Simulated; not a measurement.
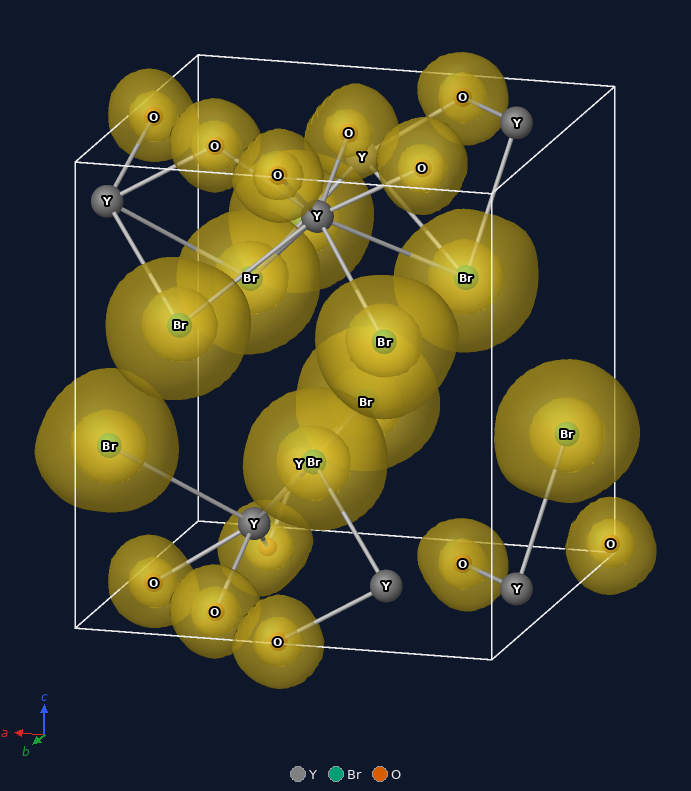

Figure 1: Y7Br8O8 (cell charge −3, with a compensating background) (cell with a defect). Isosurface of the ELF at 0.75 (yellow), seen at an oblique angle. Only the valence region is drawn (cores and ρ < 0.01 e/Å³ removed). Sticks mark near contacts.

Theory: DFT PBEsol, scalar-relativistic, plane waves, PAW.

Core electrons are frozen (PAW), and the valence fields are smoothed inside the atomic spheres.

### Identify the bonds, lone pairs and shells in this picture.

At this value the surface marks out eight regions wrapped around Br (the valence shell of each) and eight regions wrapped around O (the valence shell of each), counted in one cell of 23 atoms. Any copies at cell faces, edges or corners count once.

Values along some short contacts:
Y–O (1.97 Å): the ELF peaks at about 0.80 in the valence shell of O, 0.6 Å from its nucleus, and drops to about 0.25 between the two atoms (an ionic contact with no shared pair). Y–Br (2.86 Å): the ELF is about 0.30 at the midpoint; a closed-shell, largely ionic contact.

### Does the calculation give a band gap?

It is gapped, with a Kohn–Sham gap of 2.5 eV at the computed k-points, an upper bound to the gap of this method.

Cost: the PBEsol relaxation behind this (23 atoms in its input) needed 88 s of wall time on 4 threads of AMD EPYC 9R14 (Zen 4), with a peak memory of 1.9 GiB. Launch command: `dft run input.yaml --threads 4 --pin off --max-ram 9216MiB --backend cpu --events-out ev --progress --plain --runs-dir out`. The host was shared, and the program was a development build.
